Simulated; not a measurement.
**Run report: Fe7Co, single-point calculation (part 2 of 2)**

Continued. System: Fe7Co (Im-3m, 8 atoms in the cell). Method: DFT r2SCAN, scalar-relativistic, plane waves, PAW, spin-polarised; cutoff 500 eV, 10×10×10 k-mesh, Gaussian smearing of 0.1 eV, collinear spins. The structure derives from a Materials Project entry. It belongs to a series of runs on one base structure; here: volume × 1.06.

Geometry of the input (Å; fractional positions):
```
-2.9065  2.9065  2.9065
2.9065  -2.9065  2.9065
2.9065  2.9065  -2.9065
Fe 0.0000  0.5000  0.5000
Fe 0.5000  0.5000  0.0000
Fe 0.5000  0.0000  0.5000
Fe -0.0000  -0.0000  0.5000
Fe 0.0000  0.5000  -0.0000
Fe 0.5000  0.0000  0.0000
Fe 0.5000  0.5000  0.5000
Co 0.0000  0.0000  0.0000
```

The program's output, continued:
```
--- Forces (eV/Å), atoms counted from 1 ---
  atom   1  Fe     0.00000000    -0.00000000    -0.00000000
  atom   2  Fe     0.00000000     0.00000000     0.00000000
  atom   3  Fe     0.00000000    -0.00000000     0.00000000
  atom   4  Fe     0.00000000     0.00000000    -0.00000000
  atom   5  Fe     0.00000000    -0.00000000     0.00000000
  atom   6  Fe     0.00000000    -0.00000000     0.00000000
  atom   7  Fe     0.00000000     0.00000000    -0.00000000
  atom   8  Co    -0.00000000    -0.00000000     0.00000000
  max |Σ_I F_I| component: 2.81e-28 eV/Å
--- Stress (GPa, compression-positive) ---
       -9.675122       0.000000       0.000000
        0.000000      -9.675122       0.000000
        0.000000       0.000000      -9.675122
  P = ⅓ Tr σ = -9.6751 GPa (-96.751 kbar)
--- Band table (eV; the first three rows and the last of 94) ---
  k-point 0 ↑: bands = ["-83.3724", "-75.4970", "-75.4823", "-75.4823", "-75.4823", "-75.2667", "-75.2667", "-75.2641", "-45.1668", "-45.1668", "-45.1668", "-40.2839", "-40.2839", "-40.2839", "-40.2388", "-40.2388", "-40.2388", "-40.2279", "-40.1797", "-40.1797", "-40.1797", "-40.0973", "-40.0973", "-39.9247", "-39.9247", "-39.9247", "-39.8839", "-39.8839", "-39.8839", "-39.8828", "-39.8828", "-39.8828", "8.3551", "11.4628", "11.5206", "11.5206", "11.5637", "11.5637", "11.5637", "11.5855", "11.5855", "12.7922", "12.7922", "12.7922", "12.8100", "12.8100", "12.8100", "13.7156", "13.7156", "13.7156", "14.5250", "14.5250", "14.8092", "14.8092", "14.8092", "14.8462", "14.8462", "14.8522", "14.8582", "14.8582", "14.8582", "14.9696", "14.9696", "15.0504", "15.7906", "15.7906", "15.7906", "16.0399", "16.0399", "16.0399", "16.1375", "16.1375", "16.1375", "17.1665", "17.1665", "17.1665", "17.2506", "17.2506", "17.2506", "22.9023", "23.1347", "23.1347", "23.1347", "23.1755", "23.1755", "26.2505", "26.2505", "26.2505", "31.7212", "31.7212", "34.7640", "34.7640"]
  k-point 1 ↑: bands = ["-83.3724", "-75.4965", "-75.4825", "-75.4823", "-75.4823", "-75.2668", "-75.2667", "-75.2644", "-45.1668", "-45.1667", "-45.1666", "-40.2835", "-40.2821", "-40.2820", "-40.2361", "-40.2347", "-40.2337", "-40.2288", "-40.1808", "-40.1772", "-40.1756", "-40.0985", "-40.0978", "-39.9269", "-39.9257", "-39.9256", "-39.8888", "-39.8873", "-39.8869", "-39.8852", "-39.8852", "-39.8830", "8.4562", "11.5005", "11.5517", "11.5659", "11.5992", "11.6103", "11.6117", "11.6262", "11.6285", "12.8070", "12.8105", "12.8149", "12.8258", "12.8291", "12.8601", "13.6920", "13.7154", "13.7646", "14.4696", "14.4996", "14.6900", "14.7670", "14.7682", "14.7778", "14.8102", "14.8162", "14.8177", "14.8377", "14.8406", "14.9029", "14.9385", "14.9734", "15.6750", "15.6808", "15.7538", "15.8496", "15.8500", "15.8889", "15.8935", "16.0276", "16.0866", "16.7353", "17.4094", "17.4186", "17.4369", "17.4671", "17.5509", "23.0579", "23.2479", "23.3241", "23.3310", "23.3662", "23.7786", "25.8430", "26.0018", "26.4293", "31.9015", "32.2225", "34.2221", "34.2744"]
  k-point 2 ↑: bands = ["-83.3724", "-75.4950", "-75.4831", "-75.4823", "-75.4823", "-75.2671", "-75.2667", "-75.2650", "-45.1668", "-45.1665", "-45.1662", "-40.2828", "-40.2772", "-40.2767", "-40.2315", "-40.2283", "-40.2230", "-40.2188", "-40.1841", "-40.1698", "-40.1643", "-40.1023", "-40.1000", "-39.9333", "-39.9292", "-39.9273", "-39.9051", "-39.8959", "-39.8951", "-39.8917", "-39.8882", "-39.8832", "8.7543", "11.5274", "11.6669", "11.6987", "11.7179", "11.7475", "11.7530", "11.7541", "11.7575", "12.8458", "12.8578", "12.8589", "12.8667", "12.8866", "13.0266", "13.6237", "13.7092", "13.9082", "14.0926", "14.3956", "14.4692", "14.4925", "14.5117", "14.6698", "14.6857", "14.7421", "14.7733", "14.7875", "14.8009", "14.8175", "14.8617", "14.9183", "15.3882", "15.3934", "15.4641", "15.5122", "15.5432", "15.5820", "15.7518", "15.8222", "15.8406", "16.0661", "17.7584", "17.7954", "17.8180", "17.8363", "18.2846", "23.1800", "23.7815", "23.8882", "23.9121", "23.9330", "24.8954", "25.3295", "25.4275", "26.9416", "32.2713", "32.6869", "32.7957", "32.8303"]
  k-point 46 ↓: bands = ["-80.1374", "-71.0476", "-71.0476", "-71.0476", "-71.0384", "-70.9487", "-70.9487", "-70.9418", "-41.9871", "-41.9871", "-41.9871", "-35.8140", "-35.8077", "-35.8077", "-35.7965", "-35.7965", "-35.7965", "-35.7424", "-35.7424", "-35.7424", "-35.7379", "-35.7379", "-35.7379", "-35.7075", "-35.7075", "-35.7075", "-35.6860", "-35.6860", "-35.6860", "-35.6428", "-35.6428", "-35.6428", "11.9537", "12.1552", "12.1552", "12.1552", "12.1835", "12.1835", "14.9431", "14.9431", "14.9431", "15.1935", "15.1935", "15.1935", "16.4934", "16.4934", "16.6746", "16.6746", "16.6746", "16.7551", "16.7551", "16.7551", "16.8007", "17.3677", "17.3677", "17.3677", "17.4006", "17.4006", "17.4006", "17.4355", "17.4355", "17.4355", "18.2491", "18.2491", "18.2491", "18.3729", "18.3729", "18.4626", "19.2895", "19.2895", "19.6641", "19.6641", "19.9876", "19.9876", "20.0738", "20.0738", "20.0738", "20.1010", "25.8738", "25.8738", "25.8738", "25.9729", "25.9729", "25.9729", "27.8759", "28.2888", "33.8444", "33.8444", "33.8444", "33.9729", "33.9729", "33.9729"]
--- Löwdin populations: 8 sites ---
  site symbol       q [e]    m [muB]
     0     Fe     15.7470     2.8134
     1     Fe     15.7470     2.8134
     2     Fe     15.7470     2.8134
     3     Fe     15.7140     2.8866
     4     Fe     15.7140     2.8866
     5     Fe     15.7140     2.8866
     6     Fe     15.7140     2.8866
     7     Co     16.7245     1.8826
  spilling = 0.016887 (of n_electrons = 129.000000)
```

File populations.tsv:
```
# site	symbol	l	j	q_up	q_dn
# orbitals = lowdin
# n_electrons = 129.000000
# spilling = 0.016887
0	Fe	0_3S	-	0.993831	0.994227
0	Fe	0_4S	-	0.440990	0.521004
0	Fe	1_3P	-	2.998616	2.998247
0	Fe	2_3D	-	4.846765	1.953369
1	Fe	0_3S	-	0.993831	0.994227
1	Fe	0_4S	-	0.440990	0.521004
1	Fe	1_3P	-	2.998616	2.998247
1	Fe	2_3D	-	4.846765	1.953369
2	Fe	0_3S	-	0.993831	0.994227
2	Fe	0_4S	-	0.440990	0.521004
2	Fe	1_3P	-	2.998616	2.998247
2	Fe	2_3D	-	4.846765	1.953369
3	Fe	0_3S	-	0.993912	0.994398
3	Fe	0_4S	-	0.444495	0.521558
3	Fe	1_3P	-	2.998643	2.998405
3	Fe	2_3D	-	4.863251	1.899324
4	Fe	0_3S	-	0.993912	0.994398
4	Fe	0_4S	-	0.444495	0.521558
4	Fe	1_3P	-	2.998643	2.998405
4	Fe	2_3D	-	4.863251	1.899324
5	Fe	0_3S	-	0.993912	0.994398
5	Fe	0_4S	-	0.444495	0.521558
5	Fe	1_3P	-	2.998643	2.998405
5	Fe	2_3D	-	4.863251	1.899324
6	Fe	0_3S	-	0.993912	0.994398
6	Fe	0_4S	-	0.444495	0.521558
6	Fe	1_3P	-	2.998643	2.998405
6	Fe	2_3D	-	4.863251	1.899324
7	Co	0_3S	-	0.994371	0.994560
7	Co	0_4S	-	0.439264	0.532936
7	Co	1_3P	-	2.998894	2.998560
7	Co	2_3D	-	4.871030	2.894890
```

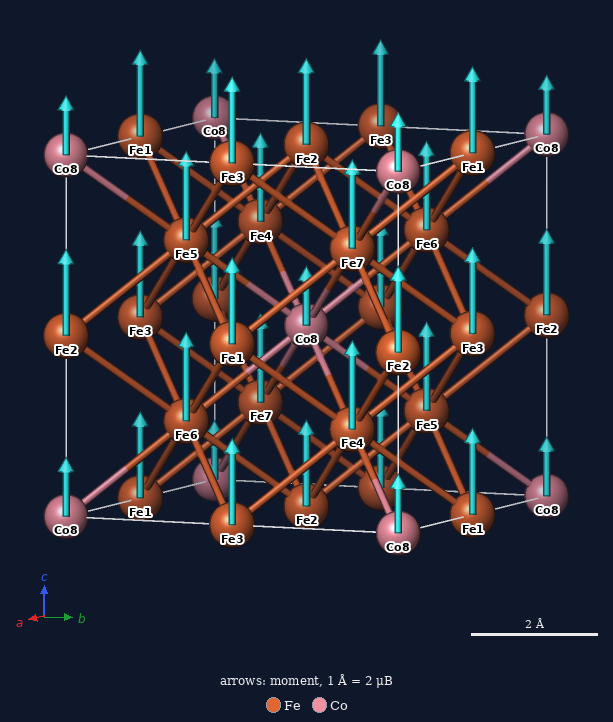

*Magnetic moments of the sites as teal arrows (ball-and-stick view of the cell 2 times as large as that of the calculation, set on its symmetry axes, seen at an oblique angle; atoms are numbered from 1 in the order of the input); small moments hardly show. The run is collinear, so the axis drawn is arbitrary.*

Site moments: Fe4, Fe5, Fe6, Fe7 (2.89 μB); Fe1, Fe2, Fe3 (2.81 μB); Co8 (1.94 μB). They are counted near the atoms and needn't add up to the moment of the cell.

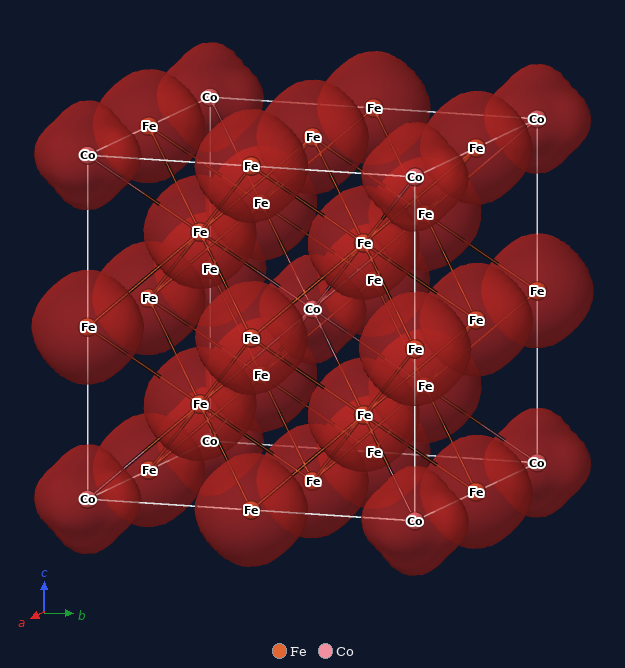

*Isosurface of the spin density (up minus down) at +0.1 e/Å³ (red), seen slightly off an axis. Sticks mark near contacts. The outline is the cell set on symmetry axes.*

The cell of the calculation (8 atoms) carries 20.6 μB net. In a PAW calculation such maps are meaningful between the atoms, not at the nuclei.

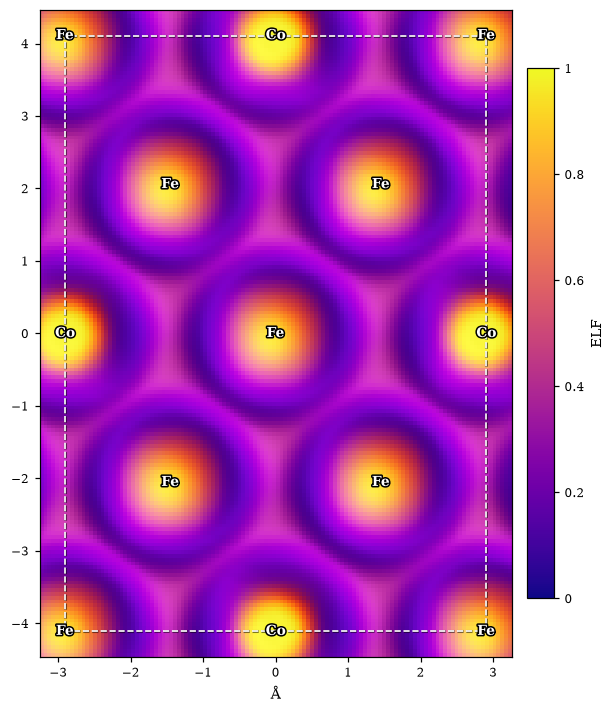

*ELF on the (011̄) plane of the conventional cell.*

The section cuts through Fe and Co sites. Fe–Fe (2.52 Å): the ELF is about 0.25 at the midpoint; no shared electron pair. Fe–Co (2.52 Å): the ELF is about 0.25 at the midpoint (no localised pair between them). The strong features right at Fe and Co lie inside the PAW spheres (semicore, d or f shells) and say nothing about bonding.

Summary:

```tsv
quantity	value
outcome	converged
space group (tolerance 0.01 Å)	Im-3m (229)
electrons treated	129
free energy	−36533.1162 eV
Fermi energy	16.822 eV
gap on the k-point mesh	none (metallic)
net moment of the cell	20.60 μB
integrated absolute moment	23.39 μB
pressure	−9.68 GPa
largest force (length of the vector)	under 0.001 eV/Å
hardware	2 threads of AMD EPYC (Zen 3), 192 GiB of memory available, shared host
wall time	2.7 min (CPU time 5.2 min)
peak memory	1.6 GiB
```

Remarks:

The electronic state found may not be the lowest one. Warnings of the run: no lower state was ruled out. The cell is under a tension of 9.7 GPa at this level, so it is not at its volume of zero pressure.
